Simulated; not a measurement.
# Fermi surface of ZrOs (space group Pm-3m, No. 221)

Input

```yaml
crystal:
  lattice:
    - [3.263, 0.0, 0.0]
    - [0.0, 3.263, 0.0]
    - [0.0, 0.0, 3.263]
  atoms:
    - { symbol: Zr, position: [0.5, 0.5, 0.5] }
    - { symbol: Os, position: [0.0, 0.0, 0.0] }
basis:
  ecutwfc: 420
kpoints:
  mp_grid: { grid: [12, 12, 12] }
hamiltonian:
  xc: pbesol
scf:
  occupations: { method: gaussian, width: 0.05 }
output:
  forces: true
  eigenvalues: true
  eigenstates:
    nscf_kmesh: { grid: [34, 34, 34] }
    top_band: c6
    de_dk: true
    localisation: true
  stress: true
checkpoint:
  write: ck
  compress: false
  write_wavefunctions: false
  write_every: 100000
```

Run with:

```sh
dft run input.yaml --threads 1 --pin off --max-ram 3072MiB --backend cpu --events-out ev --progress --plain --runs-dir out
```

Theory: DFT PBEsol, scalar-relativistic, plane waves, PAW; levels and slopes on a dense k mesh at the converged density. No spin polarisation. Mesh 34×34×34, interpolated with the band slopes. The geometry was not relaxed (residual pressure −3 GPa).

### 1. The sheets

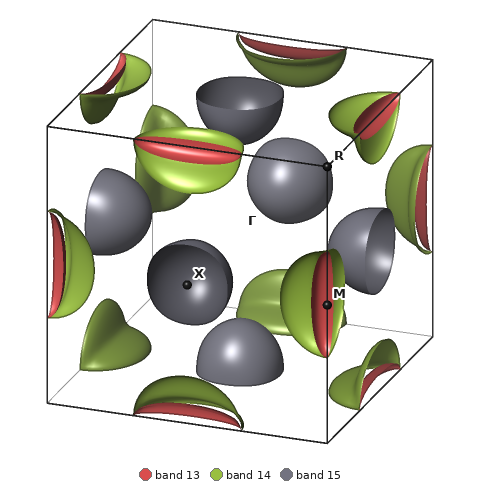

The figure shows the computed Fermi surface of this crystal. Each colour is one band. The brighter face of a sheet looks towards empty states.

**What does each sheet look like, and where are the electron and hole pockets?**

Three bands cross the Fermi level; this is a three-dimensional metal.

Band 13: three hole pockets centred at M (each 0.31 % of the zone).
Band 14: three hole pockets centred at M (each 1.3 % of the zone).
Band 15: three electron pockets centred at X (each 1.6 % of the zone).
A pocket cut by a face of the zone is counted once with the part on the opposite face.

**How large are the density of states and the plasma frequency?**

The density of states at the Fermi level is 0.42 states/eV per primitive cell. The intraband plasma frequency is 4.9 eV in all directions.

### 2. Cuts and bands

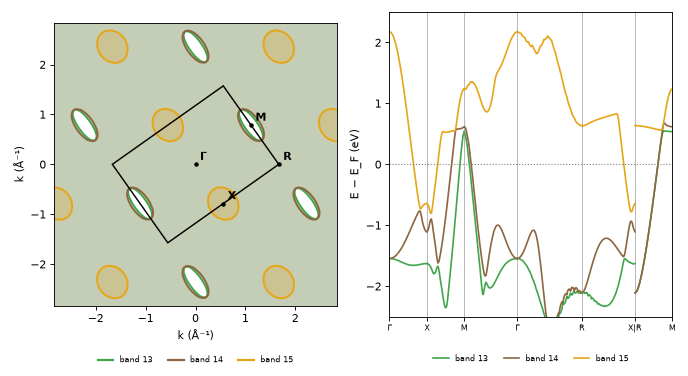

This crystal: cut through the Fermi surface in the plane through Γ, R and M, filled states shaded, and the bands that cross the Fermi level.

**For each band, read its level at the labelled points (eV from the Fermi level).**

| band | Γ | R | M | X |
| --- | --- | --- | --- | --- |
| band 13 | −1.55 | −2.11 | +0.54 | −1.63 |
| band 14 | −1.55 | −2.11 | +0.62 | −1.11 |
| band 15 | +2.17 | +0.64 | +1.24 | −0.64 |

Negative values are filled states.

### 3. Weight on the atoms

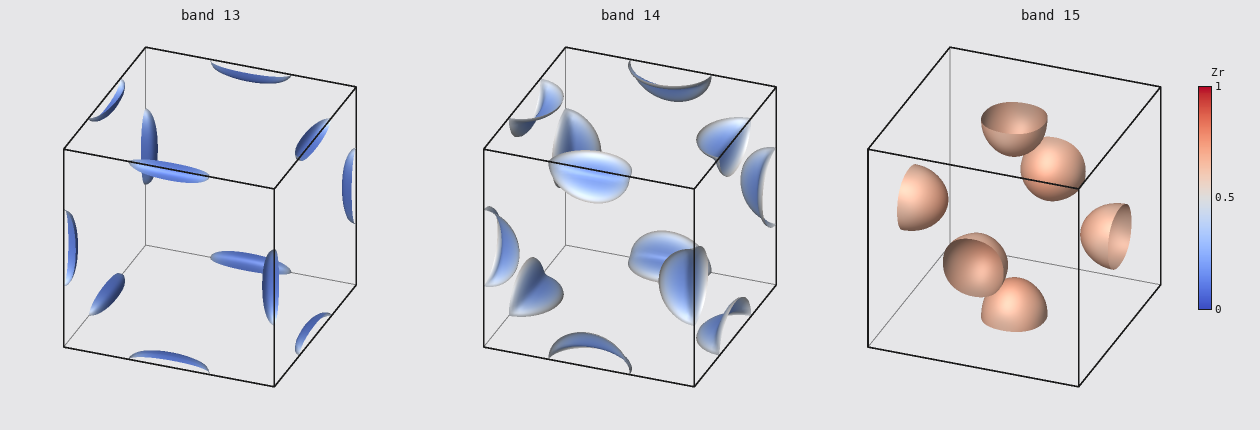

Fermi surface of this crystal, coloured by the weight of the states on Zr (Voronoi cells).

**How much Zr character do the sheets have, and what else?**

Band 13: Os (79 %) and Zr (21 %). Band 14: Os (63 %) and Zr (37 %). Band 15: Zr (66 %) and Os (34 %).

### 4. Speeds

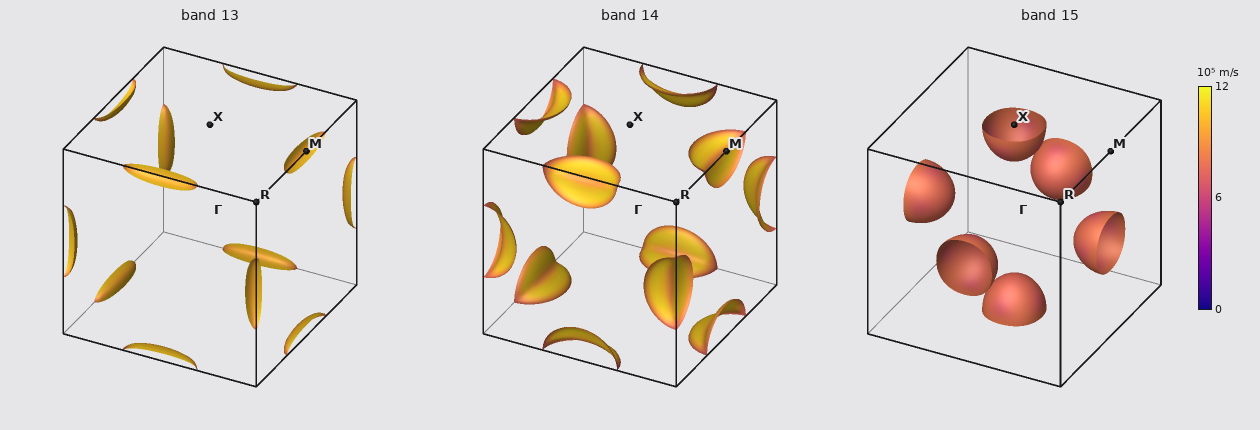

Fermi surface of this crystal, coloured by the Fermi speed.

**How fast are the electrons on each sheet?**

Band 13: 8.9 to 11 × 10⁵ m/s over most of the sheet, 10 × 10⁵ m/s on average over states. Band 14: 7.6 to 11 × 10⁵ m/s over most of the sheet, 9.8 × 10⁵ m/s on average over states. Band 15: 7.1 to 8.0 × 10⁵ m/s over most of the sheet, 7.6 × 10⁵ m/s on average over states.

### 5. Nesting

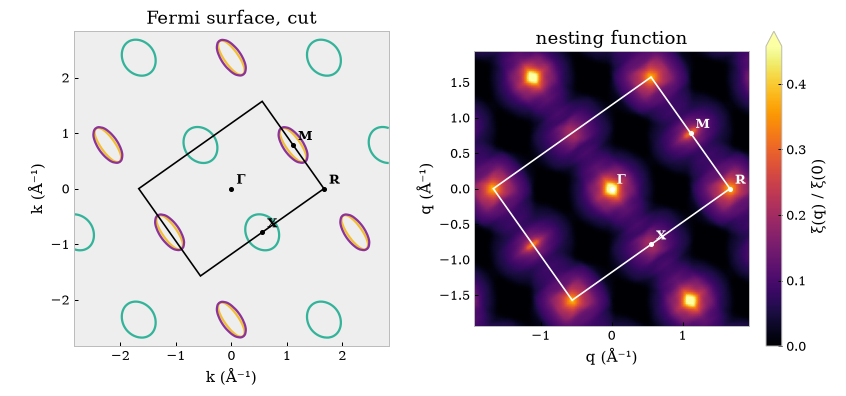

This crystal: a cut of the Fermi surface and the nesting function ξ(q) = Σ δ(ε_k) δ(ε_k+q) over all sheets (each δ a Gaussian as wide as the level changes between mesh points, at least 0.03 eV; heights depend on it), both in the plane through Γ, R and M.

**Where does the nesting function have its highest maximum apart from q = 0?**

The highest maximum lies at R, at q = (−0.50, −0.50, −0.50) in units of the primitive reciprocal vectors. It reaches 0.42 of the value at q = 0, against a mean of 0.07. A peak of ξ alone doesn't prove an instability there.

Spin-orbit coupling is left out; with Zr and Os it can split, shift or remove sheets. Necks and pockets thinner than about two mesh steps aren't resolved, so separate pockets may in truth be joined.

The run (self-consistency and the dense mesh) took 15 s on 1 thread of Intel(R) Xeon(R) 6975P-C (Granite Rapids) (shared host), peak memory 0.69 GiB.
